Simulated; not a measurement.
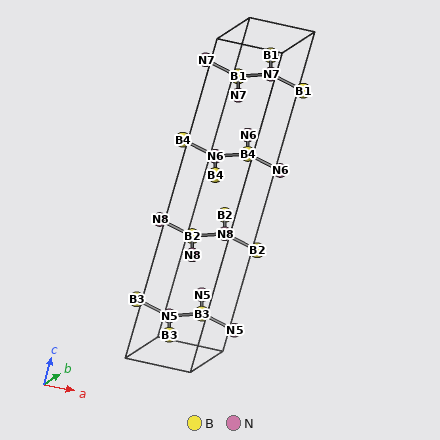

Four computed energy maps of cells of BN. The picture above is the structure of the first map.

Map 1

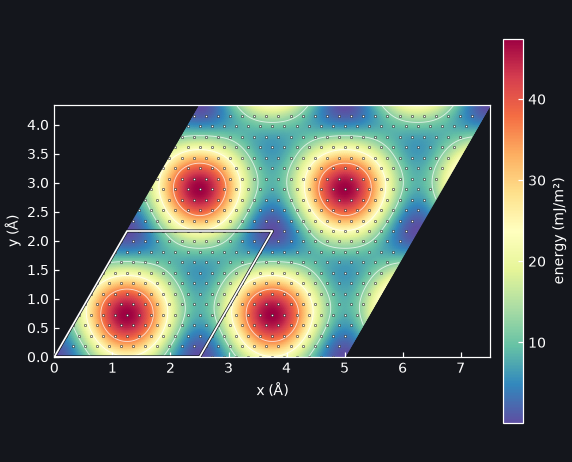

BN (P6_3/mmc, No. 194; 8 atoms in the cell). 
- Gamma surface: rigid slide across a plane, one fault a cell; the plane is (0 0 1) of the conventional cell, and the faces at the cut hold B/N and B/N.
- Places are given modulo a cell vector. The map is drawn in real space over the plane of the slide.
- Nothing is relaxed (rigid halves, spacing across the cut fixed).
- Grid: 12 × 12 points; 31 points were computed and 113 follow by symmetry.
- Energies: mJ/m², counted from the lowest grid point.
- Computed with DFT PBEsol, scalar-relativistic, plane waves, PAW. Settings: cutoff 520 eV, k-mesh 10×10×2 in the order of the run's cell vectors, gaussian smearing 0.05 eV, no spin polarisation.

In the figure: a smooth colour map with a few white contour lines, dots at the grid points, the outline of one cell of the 2 × 2 shown. Between grid points the surface is interpolated.

Map 2

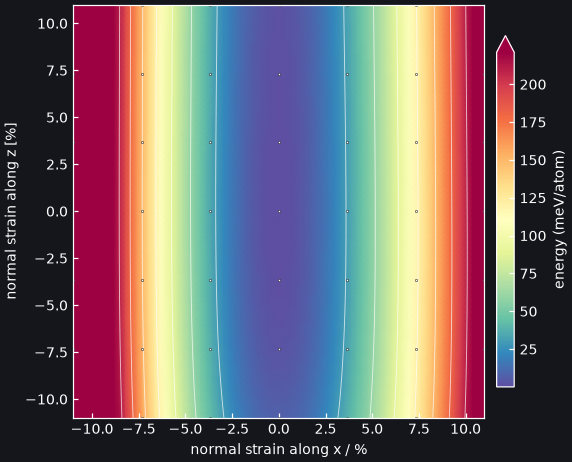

BN (P6_3/mmc, No. 194; 4 atoms in the cell). 
- The energy is mapped over two homogeneous strains (x along [1 0 0], y along [1 2 0], z along [0 0 1] of the conventional cell).
- Coordinates scanned: (1) normal strain along x; (2) normal strain along z.
- Relaxed at each point: the atoms inside the fixed cell.
- The scan uses a 7 × 7 grid.
- Points are written as (first, second).
- Energies: meV/atom, counted from the lowest grid point.
- Computed with DFT PBEsol, scalar-relativistic, plane waves, PAW. Settings: cutoff 520 eV, k-mesh 12×12×4 in the order of the run's cell vectors, gaussian smearing 0.05 eV, no spin polarisation.

The picture shows a smooth colour map with a few white contour lines, dots at the grid points, one colour for all values above the top of the scale. Between grid points the surface is interpolated.

Map 3

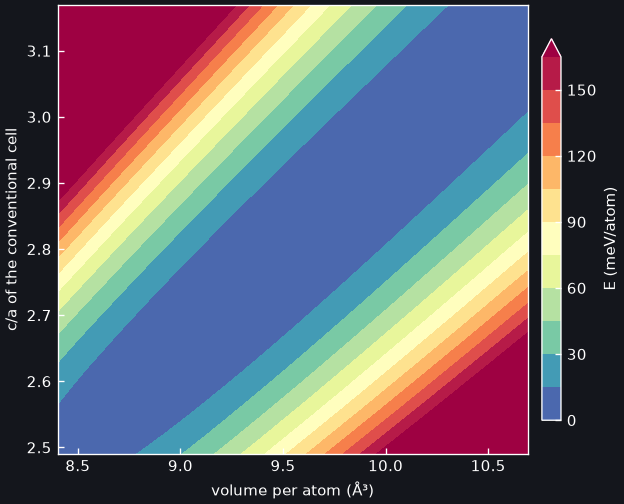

BN (P6_3/mmc, No. 194; 4 atoms in the cell). 
- The energy is mapped over volume and the cell's shape.
- First axis: volume per atom. Second axis: c/a of the conventional cell.
- Nothing is relaxed (symmetry fixes all fractional coordinates).
- Grid: 11 × 11 points.
- Points are written as (first, second).
- All energies are given in meV/atom relative to the lowest grid point.
- This map comes from an electronic-structure code, DFT PBEsol, scalar-relativistic, plane waves, PAW. Settings: cutoff 520 eV, k-mesh 12×12×4 in the order of the run's cell vectors, gaussian smearing 0.05 eV, no spin polarisation.

Drawn: filled contours, one colour for all values above the top of the scale. Between grid points the surface is interpolated.

Map 4

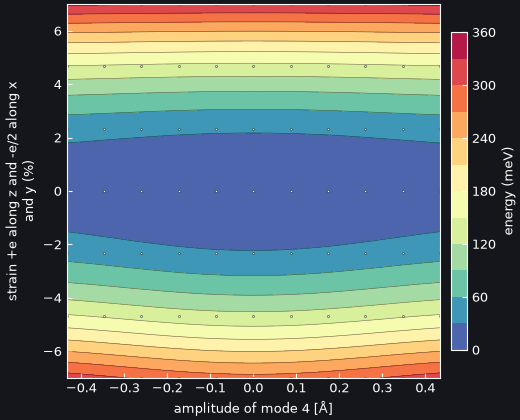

BN (P6_3/mmc, No. 194; 4 atoms in the cell). 
- The energy is mapped over a normal mode and a strain (zone-centre modes of the 4-atom cell of this scan) (x along [1 0 0], y along [1 2 0], z along [0 0 1] of the conventional cell).
- First axis: amplitude of mode 4 (33 cm⁻¹), largest displacement in the unstrained cell. Second axis: strain +e along z and -e/2 along x and y.
- Nothing is relaxed (the pattern is fixed in fractional coordinates).
- Grid: 11 × 7 points; 42 points were computed and 35 follow by symmetry.
- Points are written as (first, second).
- All energies are given in meV per cell relative to the lowest grid point.
- These are results of DFT PBEsol, scalar-relativistic, plane waves, PAW, not measurements. Settings: cutoff 520 eV, k-mesh 12×12×4 in the order of the run's cell vectors, gaussian smearing 0.05 eV, no spin polarisation.

In the figure: filled contours, dots at the grid points. Between grid points the surface is interpolated.

> Summarise the maps one by one.

Map 1: The lowest grid point is at (0/12, 0/12) of the cell vectors. There is a further well near (8/12, 8/12) of the cell vectors (6.0 mJ/m² above the lowest at that grid point). These are metastable stacking faults of the rigid slide. The highest grid point, (4/12, 4/12) of the cell vectors, lies 47.5 mJ/m² above the lowest. On the interpolated surface the easiest way out of the lowest well to the well at (8/12, 8/12) of the cell vectors passes a barrier of about 8.5 mJ/m². The gap on the k-mesh is 4.3 eV at the lowest point and runs from 4.0 to 4.3 eV over the map.
Map 2: The lowest grid point is at (0.0 %, 0.0 %). The highest grid point, (−11.0 %, −11.0 %), lies 369 meV/atom above the lowest. The gap on the k-mesh is 4.3 eV at the lowest point and runs from 3.5 to 4.4 eV over the map.
Map 3: The lowest grid point is at (9.547 Å³, 2.809). The highest grid point, (8.401 Å³, 3.169), lies 475 meV/atom above the lowest. The gap on the k-mesh is 4.3 eV at the lowest point and runs from 3.8 to 4.5 eV over the map.
Map 4: The lowest grid point is at (0.000 Å, 0.00 %). The highest grid point, (−0.434 Å, 7.00 %), lies 334 meV above the lowest. The gap on the k-mesh is 4.3 eV at the lowest point and runs from 3.0 to 4.5 eV over the map.

> Maps 1, 2, 3, 4 start from a relaxed reference structure. Do they show a way to lower its energy?

No. In each of them the reference is the lowest point, within the accuracy of the grid, so it is stable against the distortions scanned (other distortions weren't tried).

PAW datasets: the set soft_1.

Time and hardware: 4 timed runs behind this (inputs of 4 to 8 atoms) took 1.8 to 7.8 min of wall time each, on 1 to 2 threads of AMD EPYC 9R45 (Zen 5) or Arm Neoverse N1. Launch command of the longest: `dft run input.yaml --threads 2 --pin off --max-ram 4096MiB --backend cpu --events-out ev --progress --plain --runs-dir out`. The hosts were shared with other jobs. The program was a development build.
